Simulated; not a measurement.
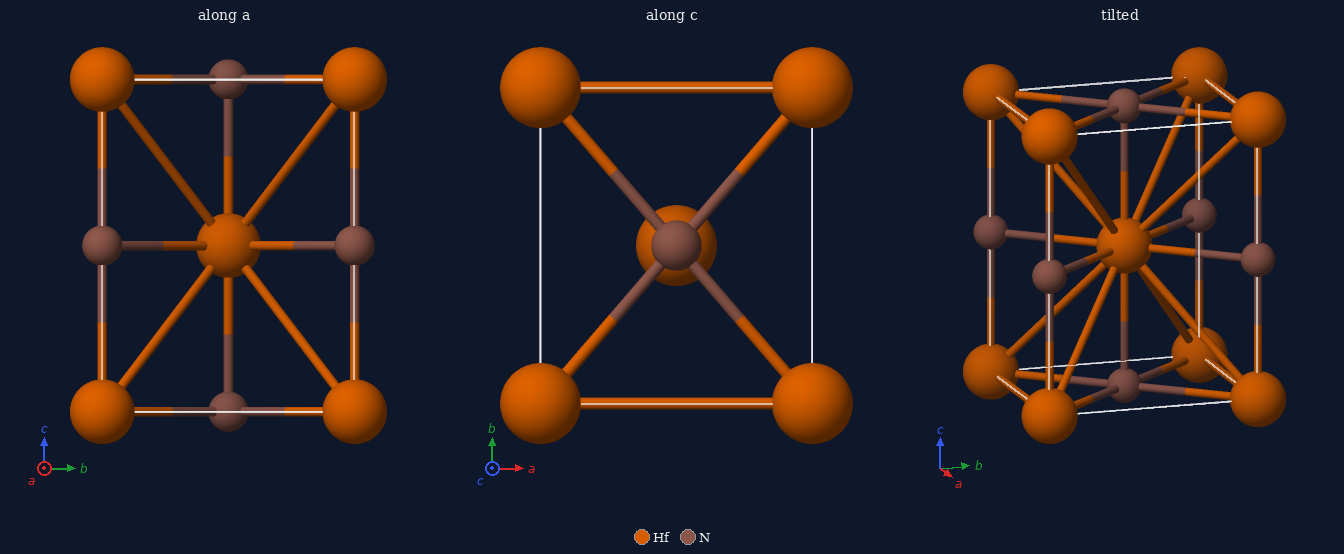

The figure gives a ball-and-stick picture of the atoms, viewed along the a axis, along the c axis and slightly off an axis. The wireframe shows the conventional unit cell.

- The stoichiometry is HfN.
- Its lattice is body-centred orthorhombic, its space group Immm (No. 71).
- Cell content 2 Hf, 2 N; Z = 2.
- Numbers of contacts at bonding distance: Hf 16 and N 6. Some metal-metal contacts may not be counted.

Provenance: a structure as deposited in the Crystallography Open Database. The cell was then strained or its atoms displaced on purpose. It was run through an electronic-structure code as a DFT input.

The r2SCAN single point behind this took 1.7 min on one thread of Intel Xeon at 2.5 GHz (Skylake/Cascade Lake). Shared host; development build.
